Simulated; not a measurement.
# Te2Pt: energy over volume and cell shape, part 3 of 3

A grid of calculations on Te₂Pt (P-3m1, No. 164; 3 atoms in the cell), to see where the energy is lowest and how it rises around there.

DFT LDA, scalar-relativistic, plane waves, PAW. The steps go on from the part before.

## 4. The zero of the map

The COD entry's cell or inner coordinates are ideal or old and differ from later refinements, so a difference from it is no clean test against experiment.

input.yaml reads:

```yaml
crystal:
  lattice:
    - [4.0197156578, 0.0, 0.0]
    - [-2.0098578289, 3.4811758757, 0.0]
    - [0.0, 0.0, 5.090854577]
  atoms:
    - { symbol: Te, position: [0.3333333333, 0.6666666667, 0.2633098781] }
    - { symbol: Te, position: [0.6666666667, 0.3333333333, 0.7366901219] }
    - { symbol: Pt, position: [0.0, 0.0, 0.0] }
basis:
  ecutwfc: 420
kpoints:
  mp_grid: { grid: [12, 12, 10] }
hamiltonian:
  xc: lda
  pseudopotentials: { kind: paw, paw: { folder: soft_1 } }
scf:
  occupations: { method: gaussian, width: 0.15 }
output:
  forces: true
  stress: true
  eigenvalues: true
```

Run with:

```bash
> dft run input.yaml --threads 1 --pin off --max-ram 2048MiB --backend cpu --events-out ev --progress --plain --runs-dir out
```

Log, shortened:

```text
Warning: <dir> the record states the generating functional pbe (its physics header spells it `PBE`), which answers neither for hamiltonian.xc's functional nor for the lda family's — results may be inconsistent (PPs are generated against a specific XC)
[...]
Warning: RAYON_NUM_THREADS=1 ignored (pool sized by the plan → 1); use --threads N
[...]
Pseudopotentials: kind: paw
Pseudopotential: Te, paw, valence charge 16, recommended cutoff 420 eV (normal), <dir>
Pseudopotential: Pt, paw, valence charge 18, recommended cutoff 420 eV (normal), <dir>
Functional definition: SPW92
[...]
SCF converged after 9 iterations
Free energy (F): -25902.081610 eV
[...]
E sigma→0 (E₀):  -25902.074803 eV
Entropy (-TS):   -0.013614 eV (-4.538 meV/atom)
Fermi energy:    14.008302 eV
[...]
--- Forces (eV/Å), atoms counted from 1 ---
  atom   1  Te     0.00000000     0.00000000     0.00079896
  atom   2  Te     0.00000000     0.00000000    -0.00079896
  atom   3  Pt     0.00000000     0.00000000     0.00000000
[...]
--- Stress (GPa, compression-positive) ---
       -0.001675       0.000000       0.000000
        0.000000      -0.001675       0.000000
        0.000000      -0.000000      -0.003769
  P = ⅓ Tr σ = -0.0024 GPa (-0.024 kbar)
--- Band table (eV; the first three rows and the last of 162) ---
[...]
```

Wall time 36 s (1 thread of Arm Neoverse N1, shared host); peak memory 0.48 GiB.

## 5. The grid

The energy is mapped over volume and the cell's shape.

- volume per atom: 7 values from 20.90 to 26.60 Å³
- c/a of the conventional cell: 7 values from 1.123 to 1.429

Nothing else is relaxed (fractional coordinates fixed). Energies count from the relaxed crystal. Points are written as (first, second).

Below, 8 of the grid's runs; all are launched alike.

## 6. The run at (22.80 Å³, 1.429)

input.yaml, as its differences from that of step 4:

```diff
@@ -2,5 +2,5 @@
   lattice:
-    - [4.0197156578, 0.0, 0.0]
-    - [-2.0098578289, 3.4811758757, 0.0]
-    - [0.0, 0.0, 5.090854577]
+    - [3.8091313026, 0.0, 0.0]
+    - [-1.9045656513, 3.2988044744, 0.0]
+    - [0.0, 0.0, 5.4424868052]
   atoms:
```

Run with:

```bash
> dft run input.yaml --threads 1 --pin off --max-ram 2048MiB --backend cpu --events-out ev --progress --plain --runs-dir out
```

Log, shortened:

```text
Warning: <dir> the record states the generating functional pbe (its physics header spells it `PBE`), which answers neither for hamiltonian.xc's functional nor for the lda family's — results may be inconsistent (PPs are generated against a specific XC)
[...]
Warning: RAYON_NUM_THREADS=1 ignored (pool sized by the plan → 1); use --threads N
[...]
[... 4 set-up lines as earlier in the session ...]
[...]
SCF converged after 9 iterations
Free energy (F): -25901.844511 eV
[...]
E sigma→0 (E₀):  -25901.835821 eV
Entropy (-TS):   -0.017379 eV (-5.793 meV/atom)
Fermi energy:    14.894481 eV
[...]
--- Forces (eV/Å), atoms counted from 1 ---
  atom   1  Te     0.00000000     0.00000000     0.33455455
  atom   2  Te    -0.00000000     0.00000000    -0.33455455
  atom   3  Pt     0.00000000    -0.00000000     0.00000000
[...]
--- Stress (GPa, compression-positive) ---
       11.349492      -0.000000      -0.000000
       -0.000000      11.349492       0.000000
       -0.000000       0.000000       1.905748
  P = ⅓ Tr σ = 8.2016 GPa (82.016 kbar)
--- Band table (eV; the first three rows and the last of 162) ---
[...]
```

It took 31 s on 1 thread of Arm Neoverse N1, shared host; peak memory 0.48 GiB.

That is 79 meV/atom from the zero.

## 7. Point (26.60 Å³, 1.318)

input.yaml, as its differences from that of step 6:

```diff
@@ -2,5 +2,5 @@
   lattice:
-    - [3.8091313026, 0.0, 0.0]
-    - [-1.9045656513, 3.2988044744, 0.0]
-    - [0.0, 0.0, 5.4424868052]
+    - [4.1189506092, 0.0, 0.0]
+    - [-2.0594753046, 3.5671158645, 0.0]
+    - [0.0, 0.0, 5.4304244832]
   atoms:
```

Run with:

```bash
> dft run input.yaml --threads 1 --pin off --max-ram 2048MiB --backend cpu --events-out ev --progress --plain --runs-dir out
```

Log, shortened:

```text
[...]
SCF converged after 9 iterations
Free energy (F): -25901.806104 eV
[...]
E sigma→0 (E₀):  -25901.797931 eV
Entropy (-TS):   -0.016346 eV (-5.449 meV/atom)
Fermi energy:    11.747296 eV
[...]
--- Forces (eV/Å), atoms counted from 1 ---
  atom   1  Te    -0.00000000     0.00000000    -0.97419057
  atom   2  Te     0.00000000    -0.00000000     0.97419057
  atom   3  Pt    -0.00000000     0.00000000     0.00000000
[...]
--- Stress (GPa, compression-positive) ---
       -9.473483      -0.000000      -0.000000
       -0.000000      -9.473483       0.000000
       -0.000000      -0.000000      -9.134947
  P = ⅓ Tr σ = -9.3606 GPa (-93.606 kbar)
--- Band table (eV; the first three rows and the last of 162) ---
[...]
```

It took 41 s on 1 thread of Arm Neoverse N1, shared host; peak memory 0.51 GiB.

That is 92 meV/atom from the zero.

## 8. The run at (24.70 Å³, 1.123)

input.yaml, as its differences from that of step 7:

```diff
@@ -2,5 +2,5 @@
   lattice:
-    - [4.1189506092, 0.0, 0.0]
-    - [-2.0594753046, 3.5671158645, 0.0]
-    - [0.0, 0.0, 5.4304244832]
+    - [4.2396571121, 0.0, 0.0]
+    - [-2.1198285561, 3.6716507624, 0.0]
+    - [0.0, 0.0, 4.7594390741]
   atoms:
```

Run with:

```bash
> dft run input.yaml --threads 1 --pin off --max-ram 2048MiB --backend cpu --events-out ev --progress --plain --runs-dir out
```

Log, shortened:

```text
[...]
SCF converged after 9 iterations
Free energy (F): -25901.859123 eV
[...]
E sigma→0 (E₀):  -25901.852983 eV
Entropy (-TS):   -0.012280 eV (-4.093 meV/atom)
Fermi energy:    13.117962 eV
[...]
--- Forces (eV/Å), atoms counted from 1 ---
  atom   1  Te    -0.00000000     0.00000000    -0.23157954
  atom   2  Te     0.00000000    -0.00000000     0.23157954
  atom   3  Pt     0.00000000     0.00000000     0.00000000
[...]
--- Stress (GPa, compression-positive) ---
       -9.039379       0.000000      -0.000000
        0.000000      -9.039379      -0.000000
       -0.000000       0.000000      -0.417580
  P = ⅓ Tr σ = -6.1654 GPa (-61.654 kbar)
--- Band table (eV; the first three rows and the last of 162) ---
[...]
```

Run time: 37 s. Hardware: 1 thread of Arm Neoverse N1, shared host; peak memory 0.49 GiB.

That is 74 meV/atom from the zero.

## 9. Point (20.90 Å³, 1.429)

input.yaml, as its differences from that of step 8:

```diff
@@ -2,5 +2,5 @@
   lattice:
-    - [4.2396571121, 0.0, 0.0]
-    - [-2.1198285561, 3.6716507624, 0.0]
-    - [0.0, 0.0, 4.7594390741]
+    - [3.7002191549, 0.0, 0.0]
+    - [-1.8501095774, 3.2044837877, 0.0]
+    - [0.0, 0.0, 5.2868731285]
   atoms:
```

Run with:

```bash
> dft run input.yaml --threads 1 --pin off --max-ram 2048MiB --backend cpu --events-out ev --progress --plain --runs-dir out
```

Log, shortened:

```text
[...]
SCF converged after 9 iterations
Free energy (F): -25901.288380 eV
[...]
E sigma→0 (E₀):  -25901.280609 eV
Entropy (-TS):   -0.015541 eV (-5.180 meV/atom)
Fermi energy:    16.891795 eV
[...]
--- Forces (eV/Å), atoms counted from 1 ---
  atom   1  Te     0.00000000     0.00000000     1.64690595
  atom   2  Te    -0.00000000    -0.00000000    -1.64690595
  atom   3  Pt    -0.00000000    -0.00000000     0.00000000
[...]
--- Stress (GPa, compression-positive) ---
       28.936646       0.000000       0.000000
        0.000000      28.936646       0.000000
        0.000000       0.000000      15.057480
  P = ⅓ Tr σ = 24.3103 GPa (243.103 kbar)
--- Band table (eV; the first three rows and the last of 162) ---
[...]
```

Run time: 29 s. Hardware: 1 thread of Arm Neoverse N1, shared host; peak memory 0.46 GiB.

Energy on the map's scale: 264 meV/atom.

## 10. The run at (24.70 Å³, 1.266)

input.yaml, as its differences from that of step 9:

```diff
@@ -2,5 +2,5 @@
   lattice:
-    - [3.7002191549, 0.0, 0.0]
-    - [-1.8501095774, 3.2044837877, 0.0]
-    - [0.0, 0.0, 5.2868731285]
+    - [4.0726206646, 0.0, 0.0]
+    - [-2.0363103323, 3.5269929555, 0.0]
+    - [0.0, 0.0, 5.1578572505]
   atoms:
```

Run with:

```bash
> dft run input.yaml --threads 1 --pin off --max-ram 2048MiB --backend cpu --events-out ev --progress --plain --runs-dir out
```

Log, shortened:

```text
Warning: <dir> the record states the generating functional pbe (its physics header spells it `PBE`), which answers neither for hamiltonian.xc's functional nor for the lda family's — results may be inconsistent (PPs are generated against a specific XC)
[...]
Warning: RAYON_NUM_THREADS=1 ignored (pool sized by the plan → 1); use --threads N
[...]
[... 4 set-up lines as earlier in the session ...]
[...]
SCF converged after 9 iterations
Free energy (F): -25902.043444 eV
[...]
E sigma→0 (E₀):  -25902.036361 eV
Entropy (-TS):   -0.014166 eV (-4.722 meV/atom)
Fermi energy:    13.191589 eV
[...]
--- Forces (eV/Å), atoms counted from 1 ---
  atom   1  Te    -0.00000000     0.00000000    -0.34759265
  atom   2  Te     0.00000000     0.00000000     0.34759265
  atom   3  Pt    -0.00000000    -0.00000000     0.00000000
[...]
--- Stress (GPa, compression-positive) ---
       -4.504763      -0.000000      -0.000000
       -0.000000      -4.504763       0.000000
       -0.000000      -0.000000      -3.363780
  P = ⅓ Tr σ = -4.1244 GPa (-41.244 kbar)
--- Band table (eV; the first three rows and the last of 162) ---
[...]
```

It took 38 s on 1 thread of Arm Neoverse N1, shared host; peak memory 0.49 GiB.

That is 13 meV/atom from the zero.

## 11. The run at (24.70 Å³, 1.169)

input.yaml, as its differences from that of step 10:

```diff
@@ -2,5 +2,5 @@
   lattice:
-    - [4.0726206646, 0.0, 0.0]
-    - [-2.0363103323, 3.5269929555, 0.0]
-    - [0.0, 0.0, 5.1578572505]
+    - [4.1832817814, 0.0, 0.0]
+    - [-2.0916408907, 3.6228282938, 0.0]
+    - [0.0, 0.0, 4.8885830897]
   atoms:
```

Run with:

```bash
> dft run input.yaml --threads 1 --pin off --max-ram 2048MiB --backend cpu --events-out ev --progress --plain --runs-dir out
```

Log, shortened:

```text
[...]
SCF converged after 9 iterations
Free energy (F): -25901.951309 eV
[...]
E sigma→0 (E₀):  -25901.945085 eV
Entropy (-TS):   -0.012450 eV (-4.150 meV/atom)
Fermi energy:    13.146917 eV
[...]
--- Forces (eV/Å), atoms counted from 1 ---
  atom   1  Te    -0.00000000     0.00000000    -0.25864502
  atom   2  Te     0.00000000    -0.00000000     0.25864502
  atom   3  Pt    -0.00000000     0.00000000     0.00000000
[...]
--- Stress (GPa, compression-positive) ---
       -7.609626      -0.000000      -0.000000
       -0.000000      -7.609626      -0.000000
       -0.000000       0.000000      -1.368038
  P = ⅓ Tr σ = -5.5291 GPa (-55.291 kbar)
--- Band table (eV; the first three rows and the last of 162) ---
[...]
```

It took 40 s on 1 thread of Arm Neoverse N1, shared host; peak memory 0.49 GiB.

On the map this point reads 43 meV/atom.

## 12. The run at (20.90 Å³, 1.169)

input.yaml, as its differences from that of step 11:

```diff
@@ -2,5 +2,5 @@
   lattice:
-    - [4.1832817814, 0.0, 0.0]
-    - [-2.0916408907, 3.6228282938, 0.0]
-    - [0.0, 0.0, 4.8885830897]
+    - [3.9566651724, 0.0, 0.0]
+    - [-1.9783325862, 3.4265725535, 0.0]
+    - [0.0, 0.0, 4.6237589204]
   atoms:
```

Run with:

```bash
> dft run input.yaml --threads 1 --pin off --max-ram 2048MiB --backend cpu --events-out ev --progress --plain --runs-dir out
```

Log, shortened:

```text
Warning: <dir> the record states the generating functional pbe (its physics header spells it `PBE`), which answers neither for hamiltonian.xc's functional nor for the lda family's — results may be inconsistent (PPs are generated against a specific XC)
[...]
Warning: RAYON_NUM_THREADS=1 ignored (pool sized by the plan → 1); use --threads N
[...]
[... 4 set-up lines as earlier in the session ...]
[...]
SCF converged after 9 iterations
Free energy (F): -25901.659991 eV
[...]
E sigma→0 (E₀):  -25901.654740 eV
Entropy (-TS):   -0.010502 eV (-3.501 meV/atom)
Fermi energy:    16.842193 eV
[...]
--- Forces (eV/Å), atoms counted from 1 ---
  atom   1  Te     0.00000000    -0.00000000     1.36921580
  atom   2  Te     0.00000000     0.00000000    -1.36921580
  atom   3  Pt     0.00000000    -0.00000000     0.00000000
[...]
--- Stress (GPa, compression-positive) ---
       17.158353      -0.000000       0.000000
        0.000000      17.158353      -0.000000
        0.000000      -0.000000      17.671863
  P = ⅓ Tr σ = 17.3295 GPa (173.295 kbar)
--- Band table (eV; the first three rows and the last of 162) ---
[...]
```

Wall time 30 s (1 thread of Arm Neoverse N1, shared host); peak memory 0.46 GiB.

On the map this point reads 141 meV/atom.

## 13. The run at (25.65 Å³, 1.318)

input.yaml, as its differences from that of step 12:

```diff
@@ -2,5 +2,5 @@
   lattice:
-    - [3.9566651724, 0.0, 0.0]
-    - [-1.9783325862, 3.4265725535, 0.0]
-    - [0.0, 0.0, 4.6237589204]
+    - [4.06931231, 0.0, 0.0]
+    - [-2.034656155, 3.5241278364, 0.0]
+    - [0.0, 0.0, 5.3649813496]
   atoms:
```

Run with:

```bash
> dft run input.yaml --threads 1 --pin off --max-ram 2048MiB --backend cpu --events-out ev --progress --plain --runs-dir out
```

Log, shortened:

```text
Warning: <dir> the record states the generating functional pbe (its physics header spells it `PBE`), which answers neither for hamiltonian.xc's functional nor for the lda family's — results may be inconsistent (PPs are generated against a specific XC)
[...]
Warning: RAYON_NUM_THREADS=1 ignored (pool sized by the plan → 1); use --threads N
[...]
[... 4 set-up lines as earlier in the session ...]
[...]
SCF converged after 8 iterations
Free energy (F): -25901.950200 eV
[...]
E sigma→0 (E₀):  -25901.942312 eV
Entropy (-TS):   -0.015776 eV (-5.259 meV/atom)
Fermi energy:    12.448877 eV
[...]
--- Forces (eV/Å), atoms counted from 1 ---
  atom   1  Te    -0.00000000    -0.00000000    -0.71886812
  atom   2  Te     0.00000000     0.00000000     0.71886812
  atom   3  Pt    -0.00000000     0.00000000     0.00000000
[...]
--- Stress (GPa, compression-positive) ---
       -6.579202      -0.000000      -0.000000
       -0.000000      -6.579202      -0.000000
       -0.000000      -0.000000      -7.043247
  P = ⅓ Tr σ = -6.7339 GPa (-67.339 kbar)
--- Band table (eV; the first three rows and the last of 162) ---
[...]
```

Run time: 34 s. Hardware: 1 thread of Arm Neoverse N1, shared host; peak memory 0.5 GiB.

On the map this point reads 44 meV/atom.

## 14. Energy over the grid

49 points were computed. Energies in meV/atom, from the relaxed crystal:

| c/a of the conventional cell ↓, volume per atom (Å³) → | 20.90 | 21.85 | 22.80 | 23.75 | 24.70 | 25.65 | 26.60 |
| --- | --- | --- | --- | --- | --- | --- | --- |
| 1.429 | 264 | 148 | 79 | 48 | 46 | 69 | 110 |
| 1.373 | 220 | 110 | 48 | 22 | 25 | 51 | 96 |
| 1.318 | 184 | 82 | 26 | 5 | 13 | 44 | 92 |
| 1.266 | 159 | 65 | 15 | 0 | 13 | 47 | 99 |
| 1.217 | 144 | 58 | 15 | 5 | 23 | 61 | 116 |
| 1.169 | 141 | 62 | 25 | 22 | 43 | 85 | 143 |
| 1.123 | 148 | 77 | 47 | 48 | 74 | 120 | 180 |

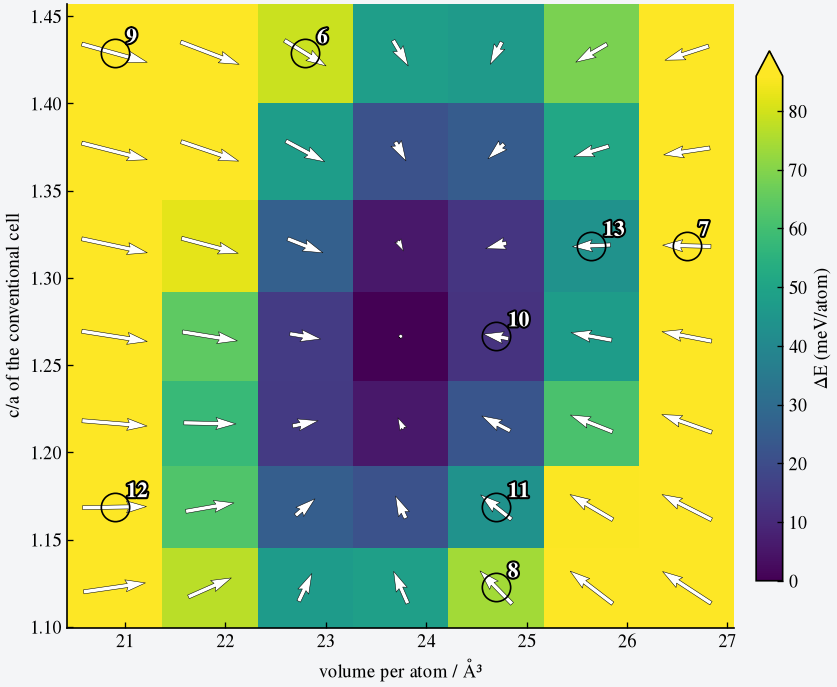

The map; numbers mark the steps of this session that print a point's run. Drawn: one coloured cell a grid point, arrows along the force (downhill), longer where it is stronger, one colour for all values above the top of the scale.

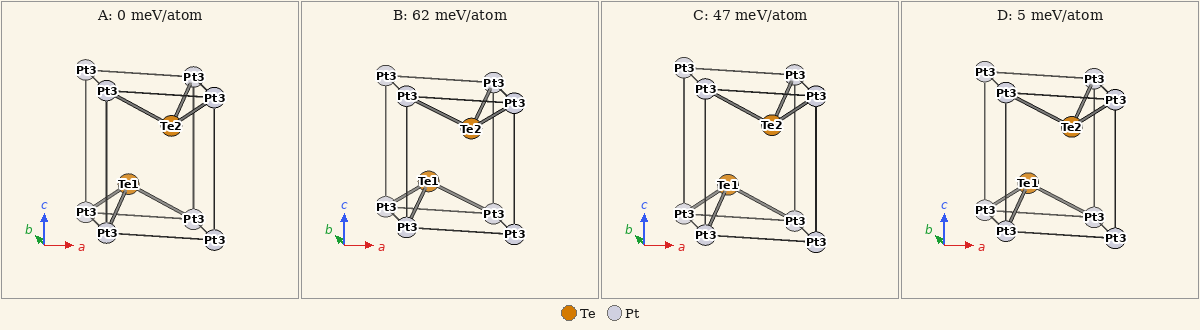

Structures on the grid, at one scale: A at (23.75 Å³, 1.266); B at (21.85 Å³, 1.169); C at (25.65 Å³, 1.266); D at (23.75 Å³, 1.217).

The pressure (GPa) at each point:

| c/a of the conventional cell ↓, volume per atom (Å³) → | 20.90 | 21.85 | 22.80 | 23.75 | 24.70 | 25.65 | 26.60 |
| --- | --- | --- | --- | --- | --- | --- | --- |
| 1.429 | 24.3 | 15.3 | 8.2 | 2.6 | −1.9 | −5.5 | −8.3 |
| 1.373 | 23.0 | 14.2 | 7.2 | 1.7 | −2.6 | −6.1 | −8.8 |
| 1.318 | 21.7 | 13.1 | 6.3 | 0.9 | −3.4 | −6.7 | −9.4 |
| 1.266 | 20.3 | 11.9 | 5.2 | 0.0 | −4.1 | −7.4 | −9.9 |
| 1.217 | 18.8 | 10.6 | 4.2 | −0.9 | −4.8 | −8.0 | −10.4 |
| 1.169 | 17.3 | 9.4 | 3.2 | −1.7 | −5.5 | −8.5 | −10.9 |
| 1.123 | 15.9 | 8.2 | 2.2 | −2.5 | −6.2 | −9.0 | −11.3 |

## 15. What came out

What follows sums up all 3 parts. Changes of volume or cell count from the first structure of part 1.

| quantity | value |
| --- | --- |
| relaxed cell | a = 4.020 Å, b = 4.020 Å, c = 5.091 Å, α = 90.00°, β = 90.00°, γ = 120.00° |
| space group (0.01 Å) | P-3m1 (No. 164) |
| volume | 23.75 Å³/atom |
| lowest point | (23.75 Å³, 1.266), 0 meV/atom |
| highest computed point | (20.90 Å³, 1.429), 264 meV/atom above the lowest |
| pressure (GPa) | −11.3 at (26.60 Å³, 1.123) to 24.3 at (20.90 Å³, 1.429); 0.0 at the lowest point |
| time for all points | 29 min on 1 thread, shared host |

Relaxation lowered the volume by 2.2 %. The shape changed too: the edges of the input's cell moved by +0.0, +0.0, -2.3 %. Measured lattice constant a of Te2Pt: 4.0257 Å (“Transport properties of semimetallic transition metal dichalcogenides”, 2018, arxiv:1807.08227). This calculation gives 4.020 Å (-0.1 %). 2 values of this kind are on record in papers (4.025 to 4.0257 Å); this one was drawn at random among those near their median. Against the measured lattice constant c of Te2Pt, 5.2235 Å (“Transport properties of semimetallic transition metal dichalcogenides”, 2018, arxiv:1807.08227), the calculated 5.091 Å is off by -2.5 %. 2 values of this kind are on record in papers (5.2235 to 5.224 Å); this one was drawn at random among those near their median. That is the cell relaxed with LDA, without thermal expansion or zero-point motion. The lowest computed point is at (23.75 Å³, 1.266), which is the relaxed crystal itself. No other kind of well shows on this grid. The highest computed point, (20.90 Å³, 1.429), lies 264 meV/atom above the lowest. Round the minimum the valley is somewhat tilted: raising volume per atom shifts the best value of c/a of the conventional cell upwards (coupling k₁₂/√(k₁₁k₂₂) about −0.3). With the other coordinates free, the energies away from the reference would be the same or lower. Spin-orbit coupling is left out for Pt, Te.
